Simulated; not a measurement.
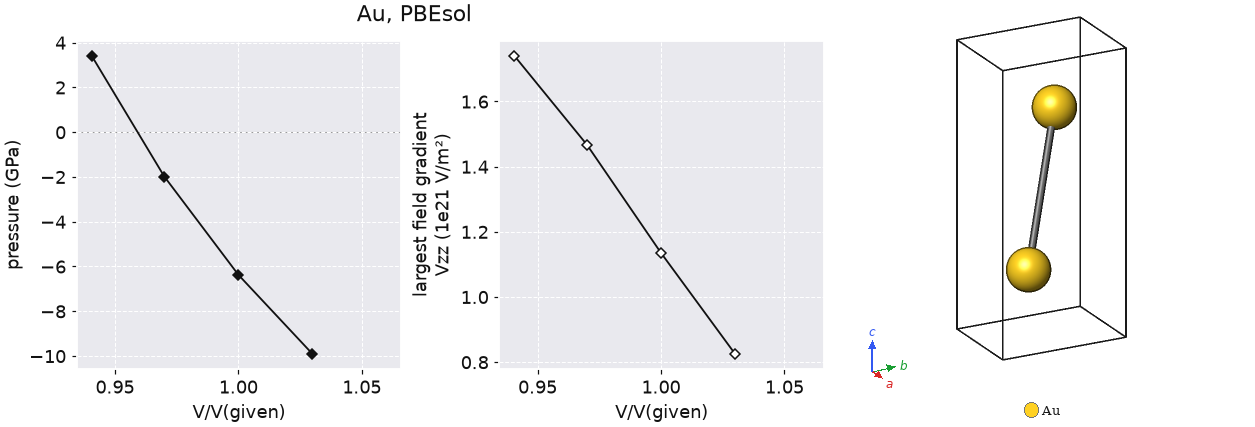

The plot gives the computed pressure and largest field gradient Vzz against V/V(given) for Au, space group P6_3/mmc (No. 194). The conventional cell is drawn beside the plot.

Cell as given: a = 2.900 Å, b = 2.900 Å, c = 4.880 Å, α = 90.00°, β = 90.00°, γ = 120.00°; 2 atoms.

Calculation: periodic Kohn-Sham DFT of a crystal at fixed atoms, scaled to the stated factor times the given cell; pressure positive in compression. Level: PBEsol, no spin-orbit coupling.

method frozen-core PAW; relativity scalar; k mesh 14×14×8; occupations Fermi–Dirac; smearing width 0.03 eV; wave cutoff 420 eV; PAW set soft_2.

V(given) is 17.77 Å³/atom.

The point at V/V(given) 1.060 is left out of the plot. What does the calculation give there?

```json
{"V/V(given)": "1.060", "pressure (GPa)": "-12.8", "largest field gradient Vzz (1e21 V/m²)": "0.635"}
```

Note: PAW files made with PBE; field gradient without spin-orbit coupling on heavy atoms; no gap: field gradients move with the k mesh; no spin-orbit coupling on heavy atoms; the atomic fractions, and in a volume scan the shape, are frozen while scaling, which makes layered, chain and framework solids too stiff.

Timing: 5 timed runs behind this (inputs of 2 atoms) took 4.5 to 14 s of wall time each (median 4.9 s), on one thread of Arm Neoverse V2 or Intel Xeon Platinum 8488C (Sapphire Rapids). Launch command: `dft run input.yaml --threads 1 --pin off --max-ram 3072MiB --backend cpu --events-out ev --progress --plain --runs-dir out`. The hosts were shared, and the program was a development build.
